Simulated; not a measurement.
# Calculations on Pt

**1. A change**

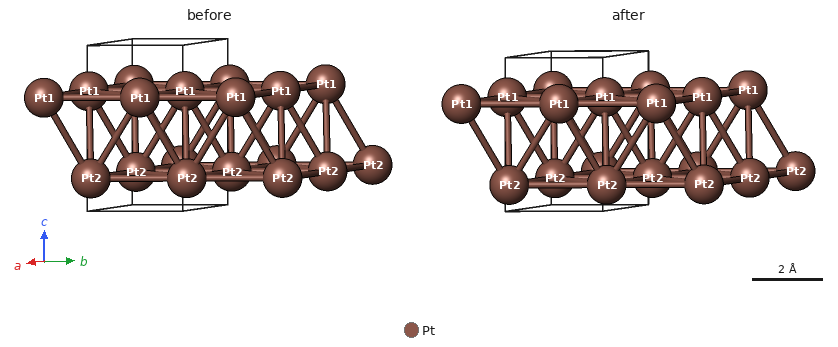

Left: a symmetric starting cell of Pt. Right: the same structure after one change, at the same scale. The picture is a ball-and-stick view of the cell of the calculation, repeated 3 × 3 × 1 with one cell outlined, seen from a free direction.

Level of theory: DFT PBEsol, scalar-relativistic, plane waves, PAW. Set-up: plane-wave cutoff 420 eV; k-point mesh 15 × 15 × 8; occupations gaussian; smearing width 0.1 eV; no spin polarisation.

What distinguishes the right structure from the left one?

The cell is strained by −7.3 % along c and +1.7 % across it (volume −4.2 %) and atoms are displaced by 0.09 Å relative to the cell: Pt1 0.09 Å along +c. No relaxation follows. The starting cell wasn't computed here and needn't be at equilibrium, so the pressure needn't be due to the change alone.

How do the computed properties respond?

The pressure is 6.4 GPa (not all of it need come from the change, since the unchanged cell can be under pressure at this level too). The principal stresses (compression positive) are 13.9 GPa along c and 2.7 GPa across it. The largest forces, 2.7 eV/Å, act on Pt1 and Pt2; on Pt2 it points along +c. The forces point straight back along the displacements (cosine −1.00). Near-neighbour distances before and after: Pt–Pt 2.878 → 2.601 to 2.900 Å, Pt–Pt 2.761 → 2.806 Å. The space group (tolerance 0.01 Å) goes from P6_3/mmc (No. 194) to P-3m1 (No. 164).

**2. A change**

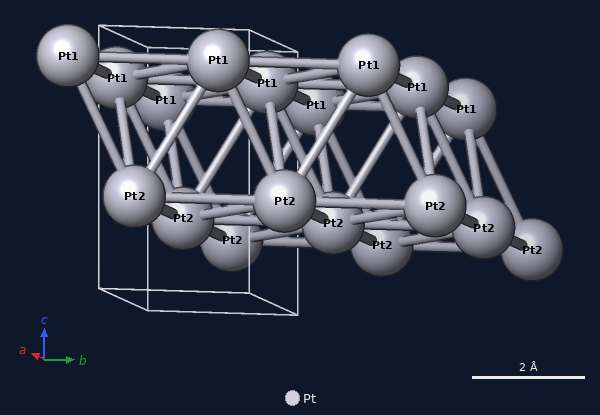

This is a symmetric starting cell of Pt. Style: ball-and-stick. Shown: the cell of the calculation, repeated 3 × 3 × 1 with one cell outlined, from a free direction.

Computed with DFT PBE, scalar-relativistic, plane waves, PAW. (plane-wave cutoff 420 eV; k-point mesh 18 × 18 × 10; occupations gaussian; smearing width 0.1 eV; no spin polarisation)

The variant: The cell is strained by −2.5 % along c and −1.0 % across it (volume −4.4 %), the atoms keeping their fractional coordinates. No relaxation follows. The starting cell wasn't computed here and needn't be at equilibrium, so the pressure needn't be due to the change alone.

### What is the effect?

Some distances before and after: Pt–Pt 2.878 → 2.820 Å, Pt–Pt 2.761 → 2.734 Å. The space group stays P6_3/mmc (No. 194). The pressure is 10.9 GPa (not all of it need come from the change, since the unchanged cell can be under pressure at this level too). The principal stresses (compression positive) are 12.0 GPa along c and 10.4 GPa across it. All forces vanish by symmetry.

Drawn alike, the variant:

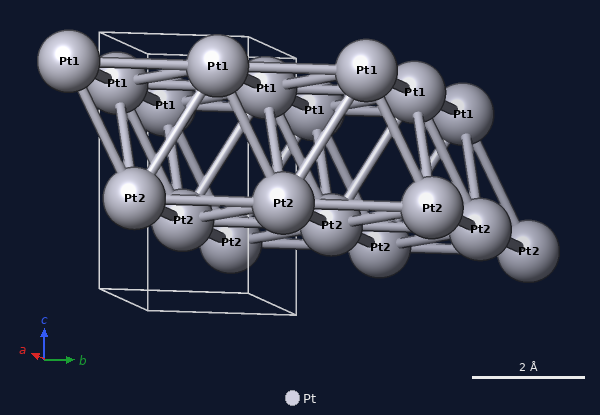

**3. Distortion**

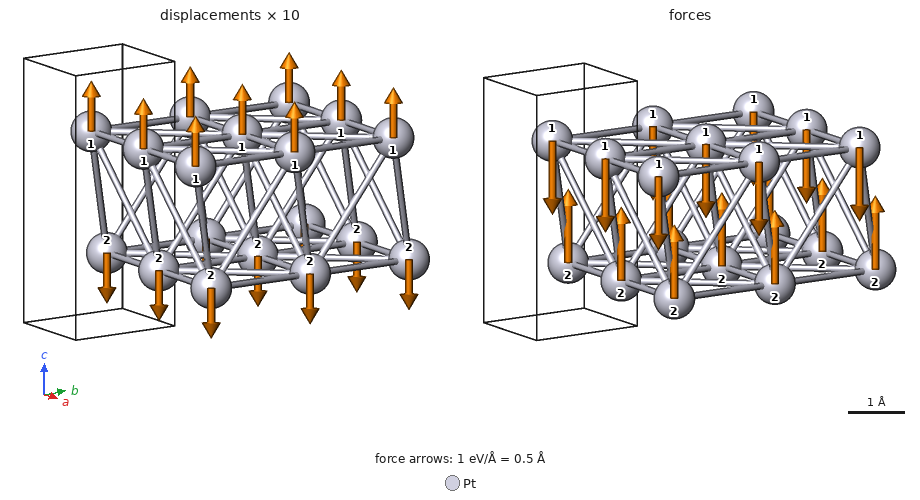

Left: a symmetric starting cell of Pt, with orange arrows for the displacements applied to it (without the part that the change of the cell carries along). Right: the displaced structure with the computed forces. Besides, the cell is strained by −7.3 % along c and +1.7 % across it (volume −4.2 %). Style: ball-and-stick. Shown: the cell of the calculation, repeated 3 × 3 × 1 with one cell outlined, slightly off an axis.

The calculation used DFT PBEsol, scalar-relativistic, plane waves, PAW. (plane-wave cutoff 420 eV; k-point mesh 15 × 15 × 8; occupations gaussian; smearing width 0.1 eV; no spin polarisation)

Question: How do the forces relate to the distortion?

Answer: Atoms are displaced by 0.09 Å relative to the cell: Pt1 0.09 Å along +c. No relaxation follows. The starting cell wasn't computed here and needn't be at equilibrium, so the pressure needn't be due to the change alone. The pressure is 6.4 GPa (not all of it need come from the change, since the unchanged cell can be under pressure at this level too). The principal stresses (compression positive) are 13.9 GPa along c and 2.7 GPa across it. The largest forces, 2.7 eV/Å, act on Pt1 and Pt2; on Pt2 it points along +c. The forces point straight back along the displacements (cosine −1.00). Near-neighbour distances before and after: Pt–Pt 2.878 → 2.601 to 2.900 Å, Pt–Pt 2.761 → 2.806 Å. The space group (tolerance 0.01 Å) goes from P6_3/mmc (No. 194) to P-3m1 (No. 164).

Wall time of the runs with 2 atoms in the input: PBEsol single point, 14 s; PBE single point, 15 s. They ran on one thread (processor not recorded). Launch command: `dft run input.yaml --threads 1 --pin off --max-ram 1331MiB --backend cpu --events-out ev --progress --plain --runs-dir out`. The times give a sense of scale, and aren't a controlled comparison. The program was a development build.
